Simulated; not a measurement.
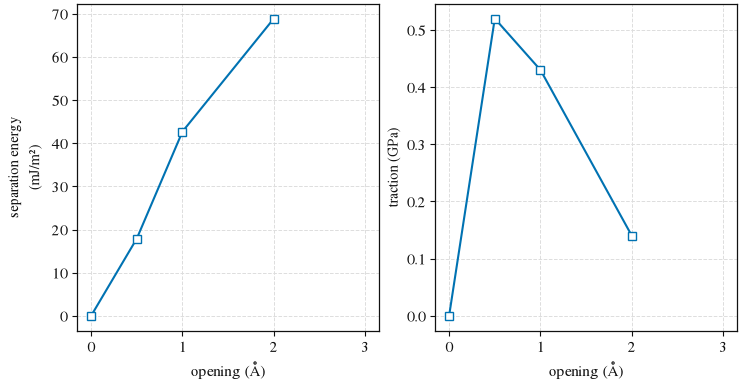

Plotted: separation energy and traction against opening for GeSbTe₃, space group R3m (No. 160).

Structure:
```
CELL_PARAMETERS angstrom
-4.15493 0.00000 0.00000
-2.07746 -3.59827 0.00000
0.00000 0.00000 31.20170
ATOMIC_POSITIONS crystal
Ge 0.66667 0.66667 0.76366
Ge 0.00000 0.00000 0.43033
Ge 0.33333 0.33333 0.09700
Sb 0.66667 0.66667 0.55927
Sb 0.00000 0.00000 0.22594
Sb 0.33333 0.33333 0.89260
Te 0.66667 0.66667 0.16296
Te 0.00000 0.00000 0.82963
Te 0.33333 0.33333 0.49630
Te 0.66667 0.66667 0.95126
Te 0.00000 0.00000 0.61793
Te 0.33333 0.33333 0.28459
Te 0.66667 0.66667 0.38201
Te 0.00000 0.00000 0.04867
Te 0.33333 0.33333 0.71534
```

Method: rigid opening of a crystal across a plane by lengthening cell vector c along the normal, one cut a cell, unrelaxed, by plane-wave density functional theory with PAW datasets, free energies less that of the undisturbed cell; scalar-relativistic. Level: PBE, no spin polarisation.

- wave cutoff: 420 eV
- k mesh: 13×13×2
- occupations: Gaussian
- smearing width: 0.15 eV
- k shift: (0, 0, 0) (mesh steps)
- start: relaxed
- height of the cut: 0 (fraction of cell vector c)

The point at opening 3.0 Å is left out of the plot. What does the calculation give there?

```tsv
opening (Å)	separation energy (mJ/m²)	traction (GPa)
3.0	76.9	0.04
```

Run times: 5 of the runs behind this (PBE single point; inputs of 15 atoms) needed 1.9 to 2.2 min of wall time each (median 1.9 min), on 2 threads of Intel Xeon Platinum 8488C (Sapphire Rapids). Launch command: `dft run input.yaml --threads 2 --pin off --max-ram 5120MiB --backend cpu --events-out ev --progress --plain --runs-dir out`. The hosts were shared with other jobs. The program was a development build.
